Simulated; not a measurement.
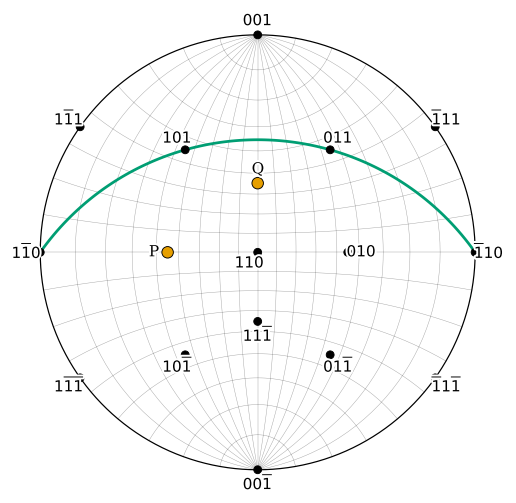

Stereographic projection of plane normals (upper hemisphere) centred on (1 1 0). Crystal: ZrN, a calculation's input that goes back to an entry of the Crystallography Open Database (an earlier step may have relaxed or displaced it). All values are computed from the atomic coordinates in the standard setting (tolerance 0.002 Å).

a = 4.568 Å, b = 4.568 Å, c = 4.568 Å, α = 90.00°, β = 90.00°, γ = 90.00°.

### Index the poles marked P, Q.

P is (1 0 0), 45.0° from the centre; Q is (1 1 1), 35.3° from the centre.

### Which zone does the coloured great circle trace?

The zone [1 1 −1]: its poles satisfy h + k − l = 0.

### What is the angle between the normals of (0 0 −1) and (−1 1 1), and what are their d_hkl = 1/|g|?

125.3°; d = 4.568 Å and 2.638 Å.

The r2SCAN single point behind this (2 atoms in its input) took 5.5 s of wall time on one thread (processor not recorded). The program was a development build.
